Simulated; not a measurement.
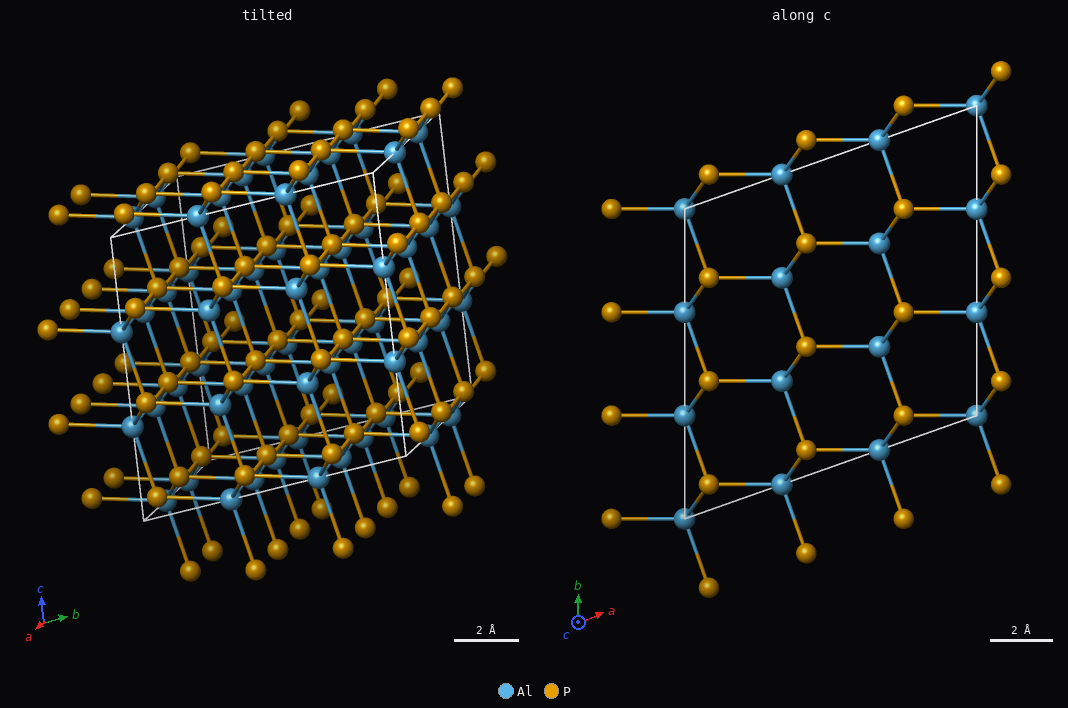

An orthographic ball-and-stick view of the structure, slightly off an axis and along the c axis. One simulation cell is framed, with atoms on its boundary repeated. Some neighbours outside the box are added.

Bonds shown: Al–P up to 2.96 Å (cut-off distances).

The composition is Al26P27.

### Which atoms are bonded to Al?

Four P in a tetrahedral arrangement at about 2.4 Å.

### How do the bonded atoms link up through the crystal?

The bonds build a three-dimensional framework.

It goes back to a structure as deposited in the Crystallography Open Database, repeated into a supercell with a point defect put in. Earlier steps of the study may have refined or changed the cell and positions. The program was used for an electronic-structure calculation on it.

At this level of theory the cell isn't at rest (force components up to 1.0 eV/Å), so its distances can differ from those at equilibrium, the more so the softer the solid.

Timing: the run behind this (53 atoms in its input) took 70 s of wall time on one thread of Arm Neoverse V1, with a peak memory of 1.5 GiB. The host was shared with other jobs. The program was a development build.
